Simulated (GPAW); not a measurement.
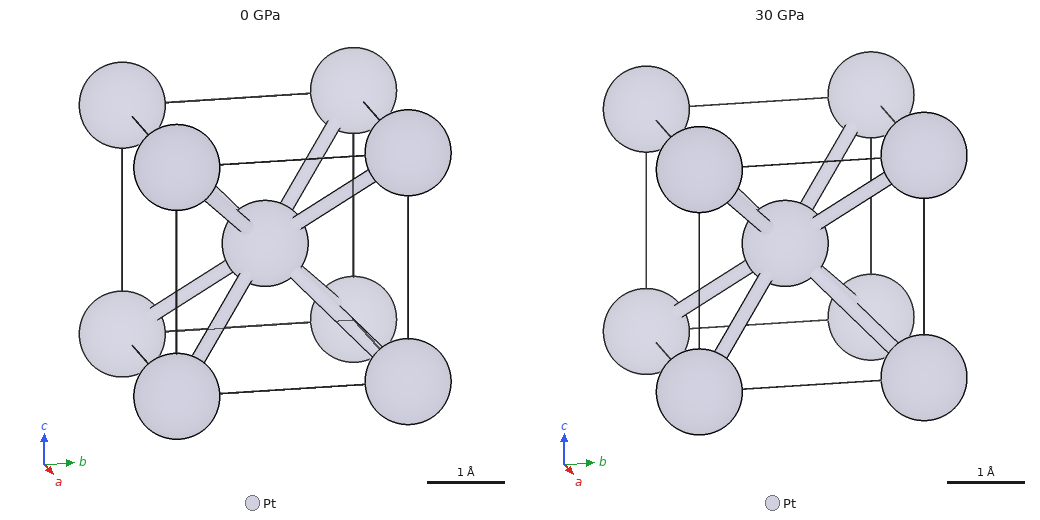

Pt, body-centred cubic (W type), space group Im-3m (No. 229), relaxed (cell and atoms) under a series of hydrostatic pressures; the conventional cell is drawn at the lowest and the highest, to one scale (sticks follow a distance rule). The start was a structure listed in the Materials Project. This isn't the form of Pt at room conditions, which is fcc.

Alike in all runs: GPAW 26.7.0; functional PBEsol; potentials PAW data sets generated in the run's folder for this functional; cutoff 600 eV; k mesh 12 × 12 × 12 on the run's cell of 1 atom; occupations fermi-dirac, width 0.05 eV; no spin polarisation; no spin-orbit coupling.

```tsv
pressure (GPa)	volume (Å³/atom)	a (Å)
0.0	15.168	3.119
1.9	15.061	3.111
4.8	?	?
10.0	14.668	3.084
19.9	14.255	3.055
29.8	13.905	3.030
```

Q: Fit a third-order Birch-Murnaghan equation to the rows given and use it to fill in the volume that is left out.

A: The fit gives V0 = 15.17 Å³/atom, B0 = 274 GPa and B0′ = 5.1, which puts the volume at 4.8 GPa at 14.91 Å³/atom. The run gave volume 14.912 Å³/atom; a 3.101 Å.

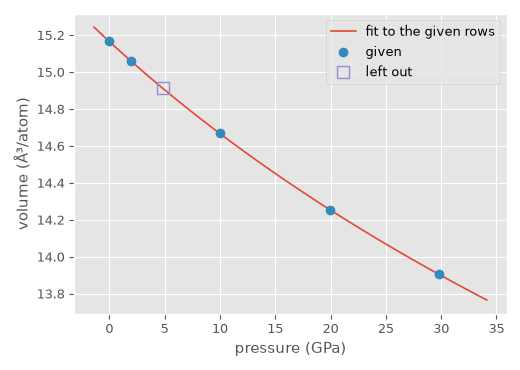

Volume against pressure, with the fit. The structure was kept in its own symmetry, so a change to another phase within this range wouldn't be seen.

Caveat: the grids may change between steps; spin-orbit coupling is left out, which matters for Pt, if less for volumes and forces than for levels.

Timing: 6 timed runs behind this (PBEsol cell relaxation) took 28 to 38 s of wall time each (median 33 s), on one thread of Arm Neoverse V2. The hosts were shared with other jobs.
